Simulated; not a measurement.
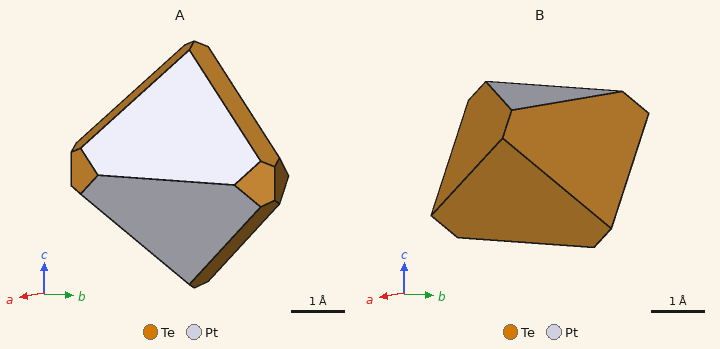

Computed Voronoi cells of the 2 sites of this structure, drawn to one scale and in one orientation; each face has the colour of the neighbour behind it.

TePt, space group P6_3/mmc (No. 194), a = 4.111 Å, b = 4.111 Å, c = 5.446 Å, α = 90.00°, β = 90.00°, γ = 120.00°

```
site  Wyckoff       x       y       z
  Te       2c  0.3333  0.6667  0.2500
  Pt       2a  0.0000  0.0000  0.0000
```

Source: a calculation's input that goes back to an entry of the Crystallography Open Database (an earlier step may have relaxed or displaced it).

Which cell belongs to which site?

A is Te (12 faces above 1 % of the solid angle, 21.8 Å³, mostly facing Pt); B is Pt (8 faces above 1 % of the solid angle, 18.0 Å³, mostly facing Te).

Time and hardware: a run of the PBEsol single point behind this (4 atoms in its input) took 56 s of wall time on one thread of Arm Neoverse N1, with a peak memory of 0.7 GiB. The host was shared, and the program was a development build.
